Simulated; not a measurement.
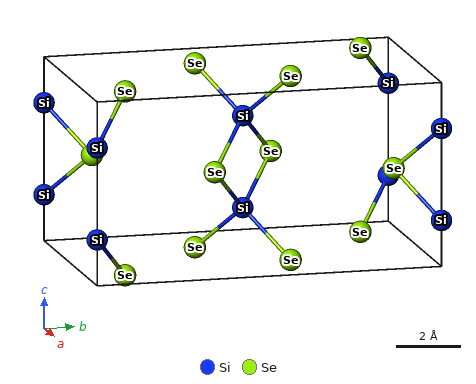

We look at a ball-and-stick model of the crystal slightly off an axis. The edges of the conventional unit cell are marked. Cell: a = 6.70 Å, b = 11.19 Å, c = 5.93 Å, α = 90.00°, β = 90.00°, γ = 90.00°.

The initial geometry was a structure as deposited in the Crystallography Open Database. Earlier steps of the study, as a rule a relaxation of our own, may have changed the cell and positions, so they can lie some per cent off the listed ones. The program was used for an electronic-structure calculation on it.

Notes on the structure:

Answer. The structure is one of SiSe2. Space group: Ibam (No. 72). Lattice: body-centred orthorhombic. One cell contains 4 Si, 8 Se, 12 atoms in all. Si bonds to four Se in a distorted tetrahedral arrangement at about 2.3 Å. The coordination shell of Se holds two Si in a bent arrangement at about 2.3 Å. The bonds build SiSe2 chains along [001].

Theory: DFT PBE, scalar-relativistic, plane waves, PAW. Numerical settings: a plane-wave cutoff of 420 eV, k-points about 0.24 Å⁻¹ apart, Gaussian smearing of 0.05 eV, no spin polarisation.

Classify it as metallic or gapped, with the value.

Answer. A semiconductor at this level, with a gap of 2.22 eV, indirect.

What does a Bader analysis give?

Answer. Si +2.02 e; Se -1.01 e.

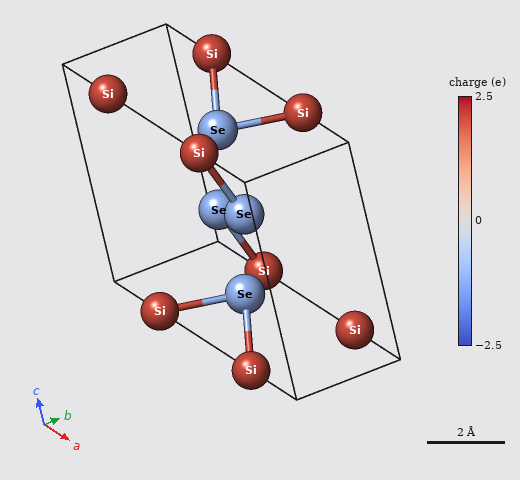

The atoms coloured by those charges. The run's cell of 6 atoms is drawn in a reduced setting, so axes and origin can differ from the first picture.

Are forces and stress small enough to call this relaxed?

Answer. Yes. All forces vanish to within 0.01 eV/Å. The pressure is 0.0 GPa, close to zero.

Time and hardware: the PBE single point behind this (6 atoms in its input) took 42 s of wall time on 4 threads of Arm Neoverse V2, with a peak memory of 1.3 GiB. Command: `dft run input.yaml --threads 4 --pin off --max-ram 7168MiB --backend cpu --events-out ev --progress --plain --runs-dir out`. The host was shared with other jobs. The program was a development build.
